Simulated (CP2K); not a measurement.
## Energy of Cu2Se along an even scaling of the cell

System: Cu2Se (Fm-3m, 3 atoms in the cell).
Method: Kohn-Sham DFT of a periodic cell, PBE, GTH-PBE with UZH-TZVP basis, no spin polarisation (CP2K 2026.2).

The 6 runs differ only in the geometry, by an even scaling of the cell at fixed fractional positions. The structure derives from a Materials Project entry.

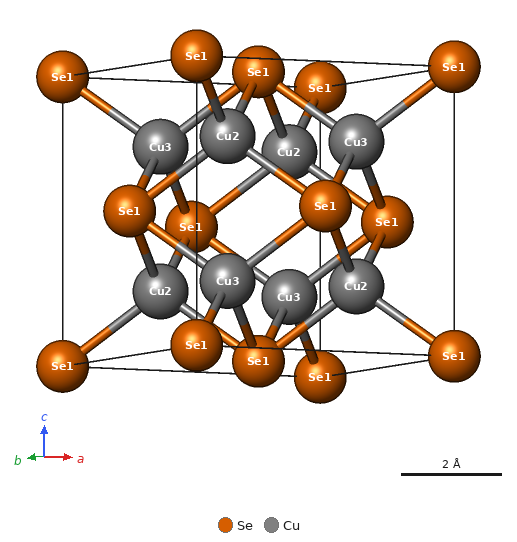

Figure 1. The structure of run 4 (ball-and-stick view of the cell 4 times as large as that of the calculation, set on its symmetry axes, seen at an oblique angle; atoms are numbered from 1 in the order of the input).

## Input of run 4
```
&GLOBAL
  PROJECT cu2se_eos
  RUN_TYPE ENERGY_FORCE
  PRINT_LEVEL LOW
&END GLOBAL
&FORCE_EVAL
  METHOD QS
  STRESS_TENSOR ANALYTICAL
  &DFT
    BASIS_SET_FILE_NAME BASIS_MOLOPT_UZH
    POTENTIAL_FILE_NAME POTENTIAL_UZH
    WFN_RESTART_FILE_NAME previous-RESTART.kp
    &MGRID
      CUTOFF 450
      REL_CUTOFF 60
      NGRIDS 5
    &END MGRID
    &QS
      METHOD GPW
      EPS_DEFAULT 1.0E-10
    &END QS
    &KPOINTS
      SCHEME MONKHORST-PACK 8 8 8
      GAMMA_CENTERED T
      SYMMETRY T
      SYMMETRY_BACKEND SPGLIB
    &END KPOINTS
    &SCF
      SCF_GUESS RESTART
      EPS_SCF 1.0E-6
      MAX_SCF 100
      ADDED_MOS 18
      CHOLESKY OFF
      EPS_EIGVAL 1.0E-7
      &DIAGONALIZATION ON
        ALGORITHM STANDARD
      &END DIAGONALIZATION
      &MIXING ON
        METHOD BROYDEN_MIXING
        ALPHA 0.4
        BETA 1.5
        NBUFFER 8
      &END MIXING
      &SMEAR ON
        METHOD FERMI_DIRAC
        ELECTRONIC_TEMPERATURE [K] 580.226
      &END SMEAR
    &END SCF
    &XC
      &XC_FUNCTIONAL PBE
      &END XC_FUNCTIONAL
    &END XC
    &PRINT
      &KPOINTS ON
      &END KPOINTS
      &MULLIKEN ON
      &END MULLIKEN
      &MO ON
        ENERGIES T
        OCCUPATION_NUMBERS T
        &EACH
          QS_SCF 0
        &END EACH
        ADD_LAST NUMERIC
      &END MO
    &END PRINT
  &END DFT
  &SUBSYS
    &CELL
      A 4.1298169071 0.0000000000 0.0000000000
      B 2.0649084535 3.5765263545 0.0000000000
      C 2.0649084535 1.1921754515 3.3719813844
      PERIODIC XYZ
    &END CELL
    &COORD
      Se  0.0000000000 0.0000000000 0.0000000000
      Cu  2.0649084535 1.1921754515 0.8429953461
      Cu  6.1947253606 3.5765263545 2.5289860383
    &END COORD
    &KIND Se
      BASIS_SET TZVP-MOLOPT-PBE-GTH-q6
      POTENTIAL GTH-PBE-q6
    &END KIND
    &KIND Cu
      BASIS_SET TZVP-MOLOPT-PBE-GTH-q11
      POTENTIAL GTH-PBE-q11
    &END KIND
    &PRINT
      &ATOMIC_COORDINATES ON
      &END ATOMIC_COORDINATES
      &CELL ON
      &END CELL
    &END PRINT
  &END SUBSYS
  &PRINT
    &FORCES ON
    &END FORCES
    &STRESS_TENSOR ON
    &END STRESS_TENSOR
  &END PRINT
&END FORCE_EVAL
```

Command:
```bash
OMP_NUM_THREADS=1 cp2k.psmp -i cu2se_eos.inp -o cu2se_eos.out
```

Lattice vectors (Å) and fractional positions of run 4:
```
   4.129817    0.000000    0.000000
   2.064908    3.576526    0.000000
   2.064908    1.192175    3.371981
Se  0.000000  0.000000  0.000000
Cu  0.250000  0.250000  0.250000
Cu  0.750000  0.750000  0.750000
```

Run 5 differs from it as follows:
```diff
-      A 4.1298169071 0.0000000000 0.0000000000
-      B 2.0649084535 3.5765263545 0.0000000000
-      C 2.0649084535 1.1921754515 3.3719813844
+      A 4.1566346514 0.0000000000 0.0000000000
+      B 2.0783173257 3.5997512023 0.0000000000
+      C 2.0783173257 1.1999170675 3.3938779810
-      Cu  2.0649084535 1.1921754515 0.8429953461
-      Cu  6.1947253606 3.5765263545 2.5289860383
+      Cu  2.0783173257 1.1999170674 0.8484694953
+      Cu  6.2349519771 3.5997512023 2.5454084858
```

## Results, with one run withheld

```tsv
run	volume per atom (Å³)	free energy per atom, from the lowest run given (meV)	pressure (GPa)
1	15.300	37.36	9.20
2	15.625	21.29	6.67
3	15.951	10.05	4.43
4	16.602	0.00	0.66
5	16.927	?	?
6	17.253	3.62	−2.33
```

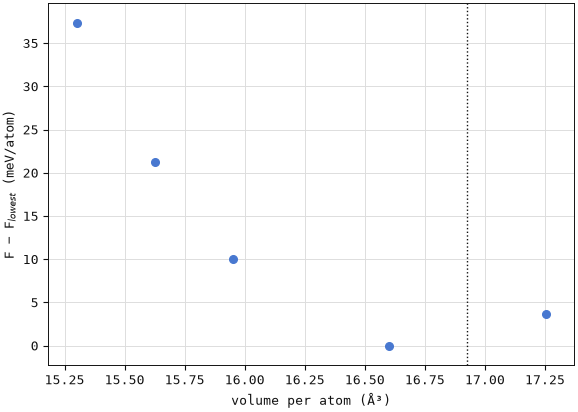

Figure 2. Free energy per atom of the runs given; the dotted line marks run 5.

Estimate the energy of run 5 from the others.

A cubic polynomial in V^(−2/3) (the Birch–Murnaghan form), fitted to the 5 runs given, misses them by at most 0.01 meV per atom. With x = V^(−2/3) − 0.15670 Å⁻², it reads F = 5.9123 + 3233.4 x + 4.2847e+05 x² + 1.3939e+06 x³ (meV per atom). At run 5 it gives 0.30 meV per atom, and the run itself gives 0.30. The slope of the fit gives a pressure −dF/dV of −0.92 GPa there, and the run prints −0.92 GPa. The fit has its minimum at 16.733 Å³ per atom, where V d²F/dV² gives 82 GPa: the bulk modulus at this level, since symmetry fixes the shape and the positions.

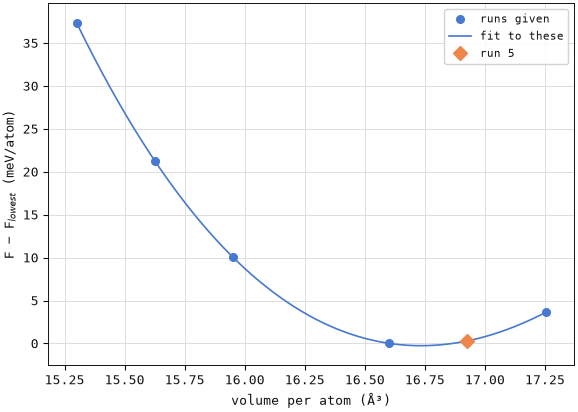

Figure 3. The fit and the withheld run.

## Some lines of the output (run 5)
```
[...]
 CELL| Volume [angstrom^3]:                                            50.782089
 CELL_REF| Volume [angstrom^3]:                                        50.782089
                        Smear method:                                FERMI_DIRAC
  Step     Update method      Time    Convergence         Total energy    Change
  Fermi energy:                                                 0.20837051116904
  Total energy:                                              -105.00842218408503
  Total energy (extrapolated to T->0):                       -105.00832615594825
 MO| E(Fermi):            0.208371 a.u.          5.670050 eV
```

Timing: 6 timed runs behind this (PBE single point; inputs of 3 atoms) took 79 to 92 s of wall time each (median 84 s), on one thread of Intel Xeon 6975P-C (Granite Rapids). The hosts were shared with other jobs, which can slow a run.
